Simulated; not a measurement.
InTe (space group Pm-3m, No. 221): the end point of a relaxation with DFT PBEsol, scalar-relativistic, plane waves, PAW.

```
CELL_PARAMETERS angstrom
3.79408 0.00000 0.00000
0.00000 3.79408 0.00000
0.00000 0.00000 3.79408
ATOMIC_POSITIONS crystal
In 0.00000 0.00000 0.00000
Te 0.50000 0.50000 0.50000
```

Bonds are taken as In–Te below 3.7 Å. The graph is simplified in the usual way: terminal and isolated atoms are pruned, two-connected atoms become edges.

What net does this leave?

The result is a uninodal 8-connected, three-periodic net: In and Te are 8-connected nodes. It is the bcu net, known from CsCl and the body-centred cubic metals. It is a single net, without interpenetration.

```json
{"node": "In and Te", "links": "8", "point symbol": "4²⁴·6⁴", "coordination sequence": "8 26 56 98"}
```

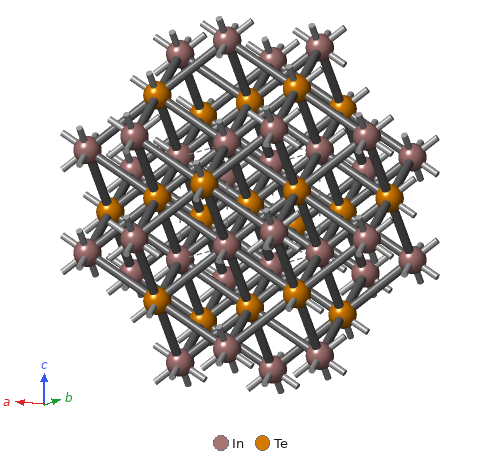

Nodes are coloured by element. Edges to nodes outside the piece are drawn as stubs.

Cost: the PBEsol cell relaxation behind this (2 atoms in its input) needed 4.6 s of wall time on 4 threads of Arm Neoverse V1, with a peak memory of 0.41 GiB. The host was shared with other jobs. The program was a development build.
